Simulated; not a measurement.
This input was run:

```
crystal:
  lattice:
    - [6.3710095761, 0.0, 0.0]
    - [-3.185504788, 5.5174561406, 0.0]
    - [0.0, 0.0, 23.6651285401]
  atoms:
    - { symbol: Zr, position: [0.3333333333, 0.1666666667, 0.3380501393] }
    - { symbol: Zr, position: [0.3333333333, 0.6666666667, 0.3380501393] }
    - { symbol: Zr, position: [0.8333333333, 0.1666666667, 0.3380501393] }
    - { symbol: Zr, position: [0.8333333333, 0.6666666667, 0.3380501393] }
    - { symbol: Zr, position: [0.1666666667, 0.3333333333, 0.4460167131] }
    - { symbol: Zr, position: [0.1666666667, 0.8333333333, 0.4460167131] }
    - { symbol: Zr, position: [0.6666666667, 0.3333333333, 0.4460167131] }
    - { symbol: Zr, position: [0.6666666667, 0.8333333333, 0.4460167131] }
    - { symbol: Zr, position: [0.3333333333, 0.1666666667, 0.5539832869] }
    - { symbol: Zr, position: [0.3333333333, 0.6666666667, 0.5539832869] }
    - { symbol: Zr, position: [0.8333333333, 0.1666666667, 0.5539832869] }
    - { symbol: Zr, position: [0.8333333333, 0.6666666667, 0.5539832869] }
    - { symbol: Zr, position: [0.1666666667, 0.3333333333, 0.6619498607] }
    - { symbol: Zr, position: [0.1666666667, 0.8333333333, 0.6619498607] }
    - { symbol: Zr, position: [0.6666666667, 0.3333333333, 0.6619498607] }
    - { symbol: Zr, position: [0.6666666667, 0.8333333333, 0.6619498607] }
basis:
  ecutwfc: 420
kpoints:
  mp_grid: { grid: [4, 4, 1] }
hamiltonian:
  xc: pbe
  dispersion: d3bj
scf:
  occupations: { method: gaussian, width: 0.1 }
output:
  forces: true
  eigenvalues: true
  write_density: true
  write_potential: true
  elf: true
  volumetric_format: npy
relax:
  adjacent_minimum: "off"
  f_tol: 0.03
  max_steps: 70
  constraints: [{ sites: [0, 1, 2, 3, 4, 5, 6, 7] }]
efield:
  axis: 3
  dipole_correction: true
  ramp_width: 0.04
```

Launched with:
```bash
dft run input.yaml --threads 4 --pin off --max-ram 10240MiB --backend cpu --events-out ev --progress --plain --runs-dir out
```

What does the potential across the slab give for the work function?

The work function is 4.25 eV on the top face and 4.23 eV on the bottom face. The two vacuum levels nearly agree, so the slab has next to no dipole along its normal. The outermost atoms are 7.6 Å apart, which leaves 16.0 Å of vacuum in a cell 23.7 Å high.

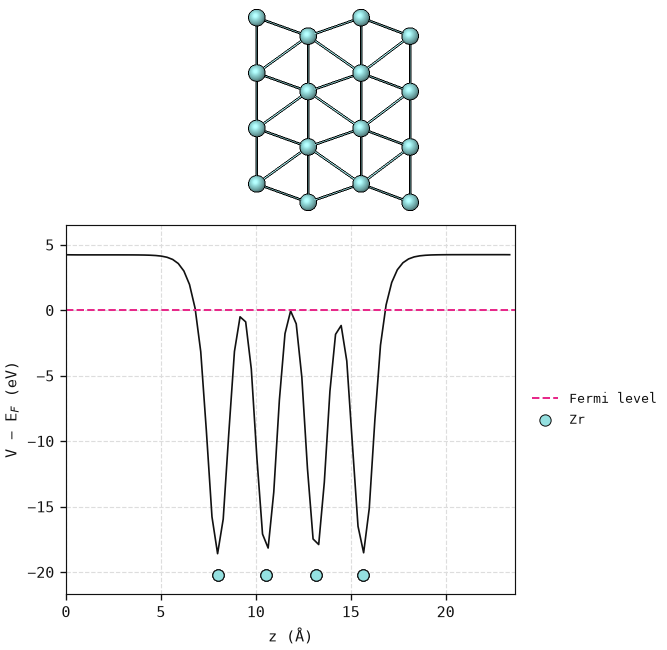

Plane-averaged electrostatic potential energy of an electron across the slab; circles at the bottom mark the heights of the atoms (positions after relaxation). The structure is drawn too.

Time and hardware: a run of the PBE+D3(BJ) relaxation behind this (16 atoms in its input) took 69 s on 4 threads of Intel Xeon at 2.7 GHz, with a peak memory of 1.8 GiB. The host was shared, so the time is rough. The program was a development build.
